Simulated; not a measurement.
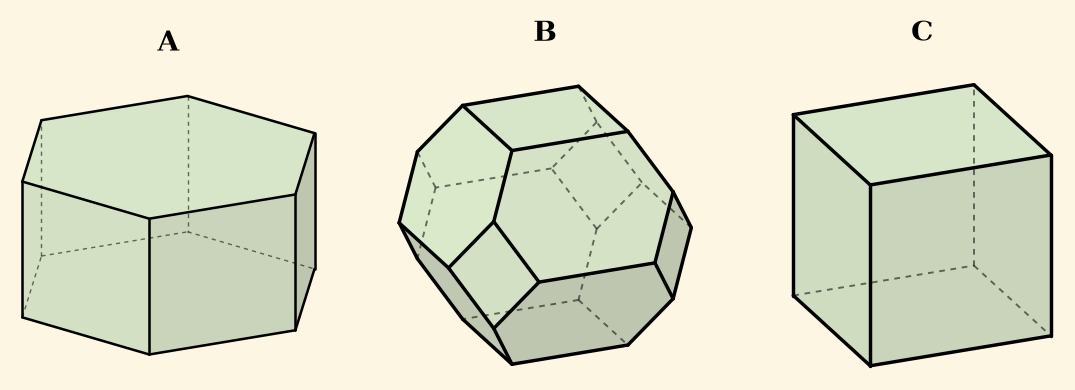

First Brillouin zones computed for the structures below (computed or model cells, partly hypothetical), each scaled to its frame and seen from the same direction (third Cartesian axis up).

> Match each zone to its crystal.
1. SrCd, No. 221, Pm-3m, a = 4.07 Å, b = 4.07 Å, c = 4.07 Å, α = 90.00°, β = 90.00°, γ = 90.00°
2. Co, No. 194, P6₃/mmc, a = 2.46 Å, b = 2.46 Å, c = 3.97 Å, α = 90.00°, β = 90.00°, γ = 120.00°
3. RbO2, No. 139, I4/mmm, a = 4.19 Å, b = 4.19 Å, c = 7.05 Å, α = 90.00°, β = 90.00°, γ = 90.00°

A is 2 (primitive hexagonal, a hexagonal prism); B is 3 (body-centred tetragonal, a truncated octahedron); C is 1 (simple cubic, a parallelepiped).

Cost: 3 timed runs behind this needed 20 s to 8.2 min of wall time each, on one thread of Arm Neoverse V1 or Intel Xeon 6975P-C (Granite Rapids), where recorded. Some shared hosts; development build.
